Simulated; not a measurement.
Structure data:

```
CELL_PARAMETERS angstrom
3.66000 0.00000 0.00000
0.00000 3.66000 0.00000
0.00000 0.00000 3.66000
ATOMIC_POSITIONS crystal
Gd 0.50000 0.50000 0.50000
Ag 0.00000 0.00000 0.00000
```

What crystal do these data define?

The formula is GdAg. The lattice is primitive cubic and the space group Pm-3m (No. 221). Structure type: caesium chloride (CsCl, B2) type. With Z = 1, the cell contains 1 Gd, 1 Ag. The Gd atoms are each bonded to eight Ag in a cubic arrangement at 3.17 Å. Ag is coordinated by eight Gd in a cubic arrangement at 3.17 Å. The bonds build a three-dimensional framework.

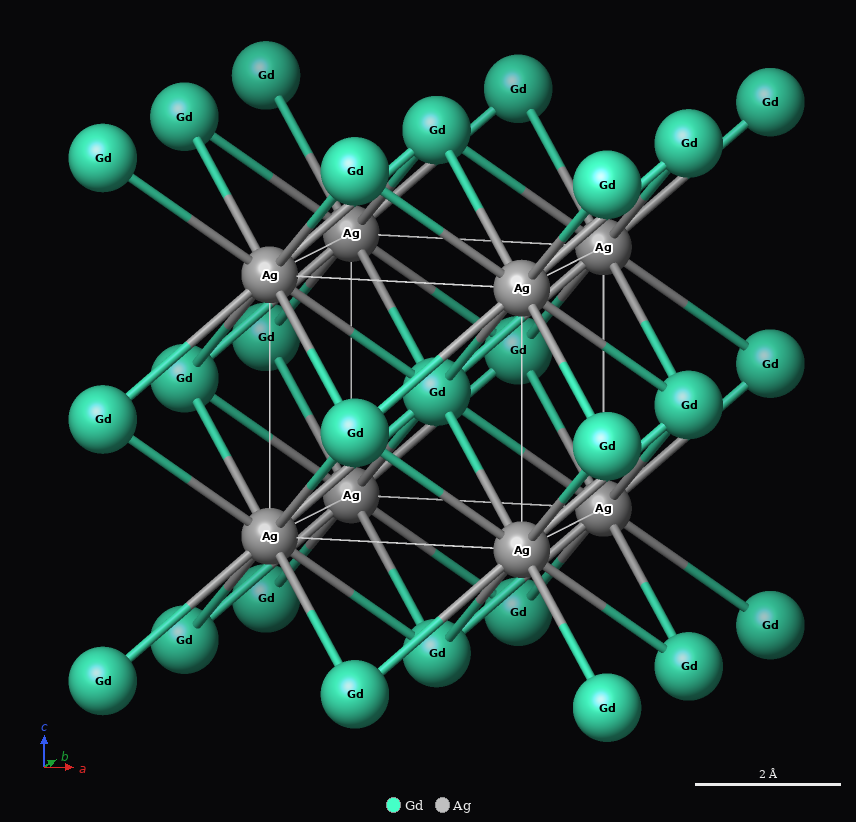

Structure drawing (ball-and-stick), viewed slightly off an axis. The frame is the conventional unit cell; atoms at its boundary are shown with their periodic copies. The first bonded neighbours in the surrounding cells are also shown. Colours: gadolinium teal, silver light grey.

The cell started as a structure as deposited in the Crystallography Open Database. Earlier steps of the study may have refined or changed the cell and positions. It was run through an electronic-structure code as a DFT input.

Cost: the run behind this (2 atoms in its input) took 47 s of wall time on one thread (processor not recorded). The program was a development build.
